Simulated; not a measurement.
# A series of single points on CsO

System: CsO (4 atoms in the cell).
Method: DFT r2SCAN, scalar-relativistic, plane waves, PAW, no spin polarisation.

The 7 runs differ only in the geometry, by a shift of atoms along one path in a fixed cell. The shift s is measured from run 4: Cs2 moves along the Cartesian direction (0.58, 0.58, 0.58), and Cs1 with it in fixed proportion. The structure derives from an entry of the Crystallography Open Database.

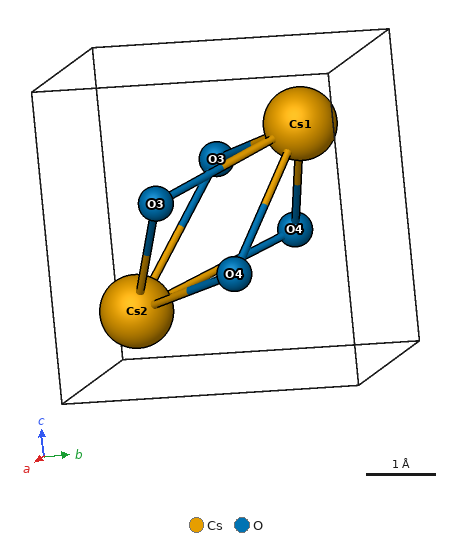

Figure 1. The structure of run 4 (ball-and-stick view of the cell of the calculation, set on other vectors, seen slightly off an axis; atoms are numbered from 1 in the order of the input). An atom can appear more than once, as a periodic image.

## Input of run 4
```yaml
crystal:
  lattice:
    - [-2.161, 3.215, 3.7585]
    - [2.161, -3.215, 3.7585]
    - [2.161, 3.215, -3.7585]
  atoms:
    - { symbol: Cs, position: [0.2687420535, 0.2736688743, 0.0251295907] }
    - { symbol: Cs, position: [0.7687420535, 0.7736688743, 0.0251295907] }
    - { symbol: O, position: [0.62, 0.0, 0.62] }
    - { symbol: O, position: [0.38, 0.0, 0.38] }
basis:
  ecutwfc: 500
kpoints:
  mp_grid: { grid: [8, 8, 8] }
hamiltonian:
  xc: r2scan
scf:
  occupations: { method: gaussian, width: 0.05 }
output:
  forces: true
  stress: true
  eigenvalues: true
```

Command:
```bash
dft run input.yaml --threads 1 --pin off --max-ram 2560MiB --backend cpu --events-out ev --progress --plain --runs-dir out
```

Lattice vectors (Å) and fractional positions of run 4:
```
  -2.161000    3.215000    3.758500
   2.161000   -3.215000    3.758500
   2.161000    3.215000   -3.758500
Cs  0.268742  0.273669  0.025130
Cs  0.768742  0.773669  0.025130
O   0.620000 -0.000000  0.620000
O   0.380000  0.000000  0.380000
```

Run 3 differs from it as follows:
```diff
-    - { symbol: Cs, position: [0.2687420535, 0.2736688743, 0.0251295907] }
-    - { symbol: Cs, position: [0.7687420535, 0.7736688743, 0.0251295907] }
+    - { symbol: Cs, position: [0.2624947023, 0.2657792495, 0.0167530605] }
+    - { symbol: Cs, position: [0.7624947023, 0.7657792495, 0.0167530605] }
```

## Results, with one run withheld

```csv
run,shift s of Cs2 (Å),"free energy per atom, from the lowest run given (meV)",pressure (GPa),gap on the mesh (eV),force along the path (eV/Å)
1,−0.4125,29.90,0.27,2.25,0.977
2,−0.2625,3.63,−0.35,2.23,0.446
3,−0.0375,?,?,?,?
4,0.0000,0.00,−0.44,2.22,−0.330
5,0.0750,8.38,−0.24,2.23,−0.567
6,0.1125,14.29,−0.10,2.23,−0.695
7,0.1500,21.44,0.07,2.24,−0.831
```

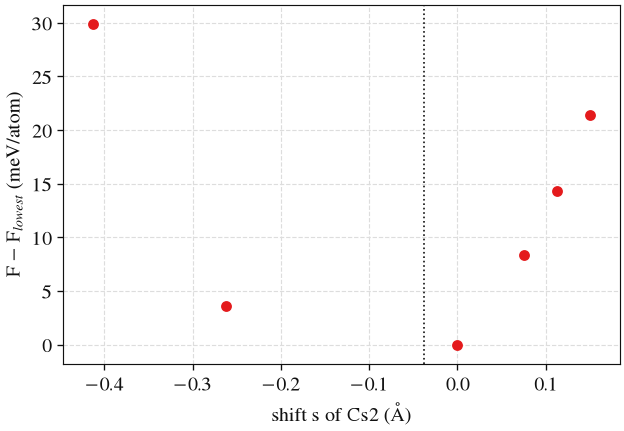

Figure 2. Free energy per atom of the runs given; the dotted line marks run 3.

What should run 3 give?

A cubic polynomial in the coordinate, fitted to the 6 runs given, misses them by at most 0.12 meV per atom. With x = s + 0.0563, it reads F = −3.775 + 43.363 x + 382.57 x² − 12.617 x³ (meV per atom). At run 3 it gives −2.82 meV per atom, and the run itself gives −2.56. The slope of the fit gives a force −dF/ds of −0.231 eV/Å along the path (summed over the atoms that move), and the printed forces give −0.218 eV/Å. The fit has its minimum at s = −0.1128 Å.

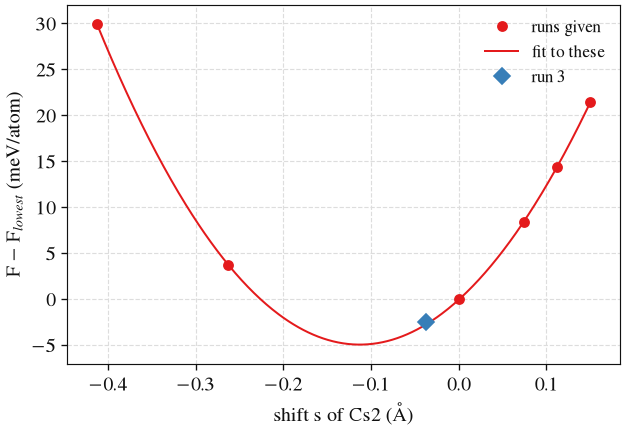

Figure 3. The fit and the withheld run.

## Output, shortened to warnings, some set-up lines, iterations and results (run 3)
```
Basis set: ecut = 500 eV, 2629 PW (Γ), exchange–correlation on 160×160×160 points (64 copies of the dense FFT grid, shifted against one another)
Symmetry: 1 space group operations
k-points: 260 of 512 (time reversal used)
Initial density: superposition of atomic densities (neutral atoms: chi_scale 0, normalization atom), corrected by the library's trained network
[...]
SCF iter   1: F=—  HF=-12508.278368 eV  |F-HF|=—  |Δ(HF+E_count)|=         —  Δρ=5.47e-3  dr2=3.21e-2  dr2_τ=1.05e-1  ethr=1.77e-3  ⟨swp⟩=6.4  Hψ=29253  notcnv=0
SCF iter   2: F=—  HF=-12508.358526 eV  |F-HF|=—  |Δ(HF+E_count)|=   8.02e-2  Δρ=3.70e-3  dr2=7.36e-3  dr2_τ=1.48e-3  ethr=1.07e-4  ⟨swp⟩=2.5  Hψ=12068  notcnv=0
SCF iter   3: F=—  HF=-12508.357671 eV  |F-HF|=—  |Δ(HF+E_count)|=   8.54e-4  Δρ=1.48e-3  dr2=1.65e-3  dr2_τ=2.23e-4  ethr=2.45e-5  ⟨swp⟩=2.0  Hψ=9201  notcnv=0
SCF iter   4: F=—  HF=-12508.357658 eV  |F-HF|=—  |Δ(HF+E_count)|=   1.27e-5  Δρ=6.51e-4  dr2=2.73e-4  dr2_τ=2.15e-5  ethr=5.49e-6  ⟨swp⟩=2.0  Hψ=6181  notcnv=0
SCF iter   5: F=—  HF=-12508.357696 eV  |F-HF|=—  |Δ(HF+E_count)|=   3.77e-5  Δρ=3.61e-4  dr2=1.17e-4  dr2_τ=1.27e-5  ethr=9.11e-7  ⟨swp⟩=2.9  Hψ=8742  notcnv=0
SCF iter   6: F=—  HF=-12508.357678 eV  |F-HF|=—  |Δ(HF+E_count)|=   1.81e-5  Δρ=4.81e-5  dr2=2.06e-6  dr2_τ=1.23e-7  ethr=3.90e-7  ⟨swp⟩=2.0  Hψ=6250  notcnv=0
SCF iter   7: F=—  HF=-12508.357678 eV  |F-HF|=—  |Δ(HF+E_count)|=   3.30e-7  Δρ=1.77e-5  dr2=3.44e-7  dr2_τ=2.18e-8  ethr=6.88e-9  ⟨swp⟩=2.0  Hψ=8371  notcnv=0
SCF iter   8: F=-12508.357678 eV  HF=-12508.357678 eV  |F-HF|=7.21e-9  |Δ(HF+E_count)|=   3.17e-8  Δρ=3.43e-6  dr2=1.21e-8  dr2_τ=4.45e-10  ethr=3.33e-10  ⟨swp⟩=5.1  Hψ=23287 …
SCF 1 converged in 8 iterations: F = -12508.357678 eV  dr2 = 1.21e-8
SCF converged after 8 iterations
Free energy (F): -12508.357678 eV
Harris-Foulkes:  -12508.357678 eV  (|F-HF|=7.21e-9)
Internal energy: -12508.357678 eV  (E = F + TS)
E sigma→0 (E₀):  -12508.357678 eV
Fermi energy:    7.551550 eV
--- Per-component energies (eV) ---
  E_band       = -100.739670
  E_kinetic    = 635.341205
  E_local      = -1397.915748  (includes V_loc(G=0)·N_el)
  E_nonlocal   = 153.872158
  E_hartree    = 540.398706
  E_xc         = -473.410278
  E_vxc        = -489.507458  (∫ρ·V_xc dr)
  E_paw        = -10504.518423  (= ΣΔE_a)
  E_vpaw       = -110.653331  (= ΣTr[D̂ρ^β])
  E_aug_tail   = 0.001928  (compensation charges beyond the density's cutoff)
  E_vtau       = 27.327509  (kinetic-family band-sum trace: ∫τ·v_τ [+ j·A + Jᵃ·Aᵃ] dr)
  E_ewald      = -1462.163102
  E_core_change = 0.035877  (= ΣΔE_core)
  E_smearing   = -0.000000  (= −TS)
  E_closure    = -0.000000  (closes the sum)
  Σ components = -12508.357678   (vs F -12508.357678, Δ=0.00e0)
--- Forces (eV/Å), atoms counted from 1 ---
  atom   1  Cs    -0.07881192    -0.05247938     0.07350289
  atom   2  Cs    -0.05877792    -0.05708232    -0.20332190
  atom   3  O      0.07310799    -0.79085969     0.06959318
  atom   4  O      0.06448055     0.90045639     0.06023500
  max |Σ_I F_I| component: 3.50e-5 eV/Å
--- Stress (GPa, compression-positive) ---
       -0.103200      -0.002243       0.047126
       -0.002243      -1.554928       0.012571
        0.047126       0.012571       0.144330
  P = ⅓ Tr σ = -0.5046 GPa (-5.046 kbar)
```

Time and hardware: 7 timed runs behind this (r2SCAN single point; inputs of 4 atoms) needed 2 to 2.1 min of wall time each (median 2.1 min), on one thread of Arm Neoverse V1. The hosts were shared, so the times are rough. The program was a development build.
